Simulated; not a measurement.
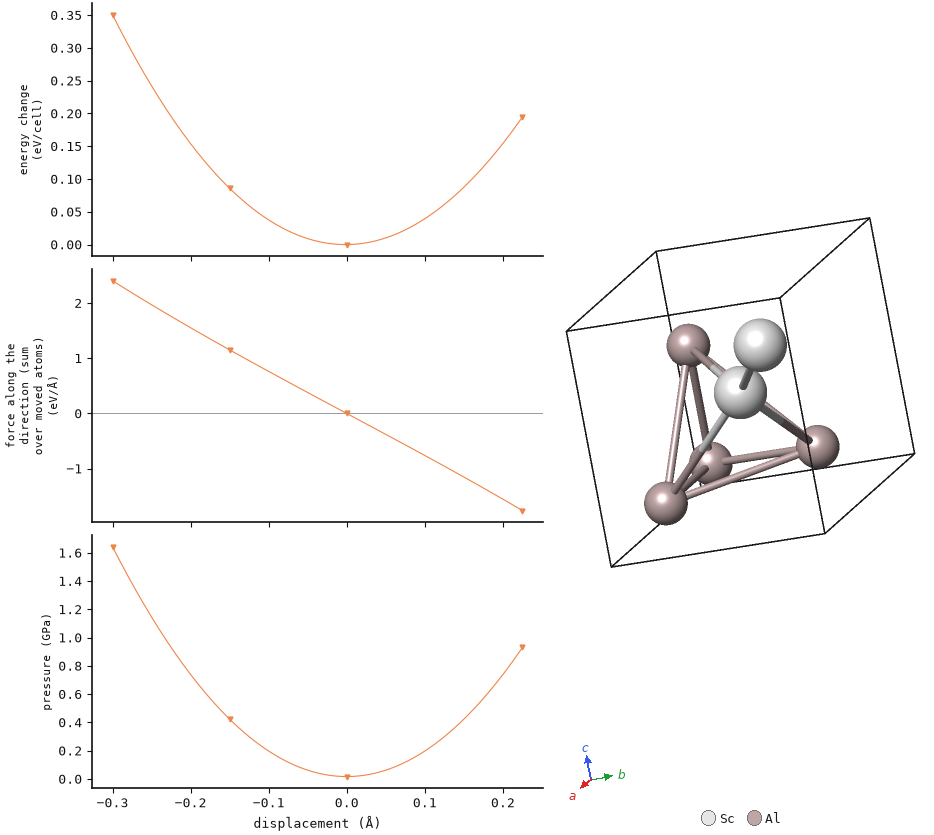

Plotted: energy change, force along the direction (sum over moved atoms) and pressure against displacement for ScAl₂, space group Fd-3m (No. 227). The cell is drawn beside the plot.

The given structure:
```xyz
6
Lattice="0.0000 3.7634 3.7634 3.7634 0.0000 3.7634 3.7634 3.7634 0.0000" Properties=species:S:1:pos:R:3 pbc="T T T"
Sc    3.7634    3.7634    3.7634
Sc    5.6451    5.6451    5.6451
Al    0.9409    0.9409    0.9409
Al    0.9409    2.8226    2.8226
Al    2.8226    0.9409    2.8226
Al    2.8226    2.8226    0.9409
```

How it was computed, with an electronic-structure code: all atoms of one element of a crystal moved along a line, all else fixed, by plane-wave density functional theory with PAW datasets, free energies less that of the undisturbed cell, pressure positive in compression; scalar-relativistic. Level: PBEsol, no spin polarisation.

wave cutoff 420 eV; k mesh 12×12×12; occupations Gaussian; smearing width 0.15 eV; k shift (0, 0, 0) (mesh steps); start relaxed; moved element Al; direction (0, −0.7071, −0.7071) (Cartesian unit vector).

**Is the given structure stable along this path?**

Yes: the energy rises on both sides of the starting structure, which is therefore a minimum along this path.

**What does the force along the direction (sum over moved atoms) do across the range?**

It falls from 2.40 eV/Å at displacement −0.300 Å to −1.76 eV/Å at 0.225 Å, and changes sign near 0.00 Å.

**How does the pressure vary with displacement?**

It goes from 1.643 GPa at displacement −0.300 Å to 0.931 GPa at 0.225 Å, not monotonically, with a low of 0.017 GPa at 0.000 Å.

Cost: 4 of the runs behind this (PBEsol single point; inputs of 6 atoms) needed 9.2 to 64 s of wall time each, on one thread of AMD EPYC 7R43 (Zen 3). Launch command: `dft run input.yaml --threads 1 --pin off --max-ram 2560MiB --backend cpu --events-out ev --progress --plain --runs-dir out`. The hosts were shared, and the program was a development build.
